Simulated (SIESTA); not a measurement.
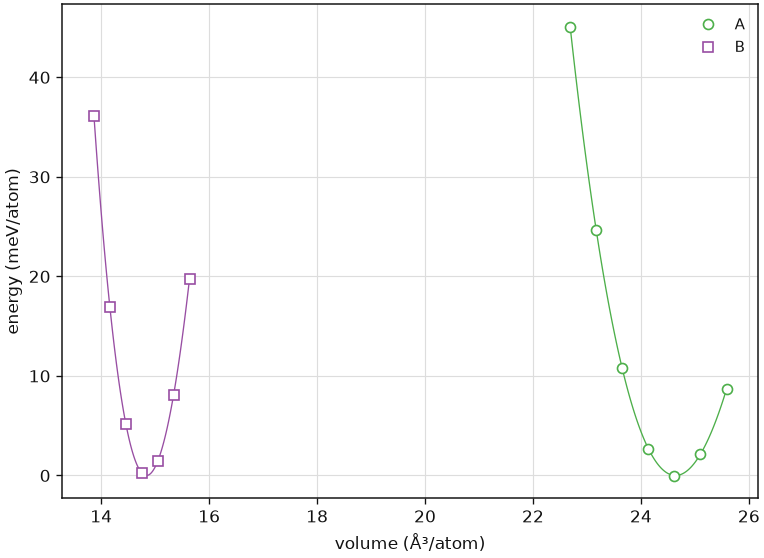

The figure compares two calculations of the energy against volume, each curve from its own zero. The first is for DyAs, space group Fm-3m (No. 225).

The cell holds 2 atoms.

Method: DFT in numerical atomic orbitals with pseudopotentials, collinear spins; energies at scaled volumes of the given cell, shape and fractions fixed, counted from the fit's minimum, third-order Birch-Murnaghan fit (SIESTA 5.4.2). Level: PBE, collinear spin.

- k mesh: 8×8×8
- occupations: Fermi–Dirac
- smearing width: 0.05 eV
- potentials: PseudoDojo 0.4 standard with PseudoDojo lanthanides (4f in the core), converted 
- program settings: basis DZP, mesh cutoff 800 Ry

In the second, As is replaced by N on all its sites, which gives DyN in the same structure. The second calculation uses k mesh 9×9×9.

**Which of A and B is the second calculation, and what did the change do?**

B. The equilibrium volume falls from 24.64 to 14.84 Å³/atom (−40 %) and the bulk modulus rises from 81.5 to 161.6 GPa (+98 %).

For both, limits of the calculation: may lie on a higher state; mulliken charges of long orbitals; short basis over semicore shells; trivalent lanthanide file without f moment.

V0 and the bulk modulus come from third-order Birch–Murnaghan fits.

Run times: of two timed runs behind this (PBE equation of state; inputs of 2 atoms), the shorter needed 19 min of wall time and the longer 23 min, on one thread of Arm Neoverse V1. The hosts were shared with other jobs.
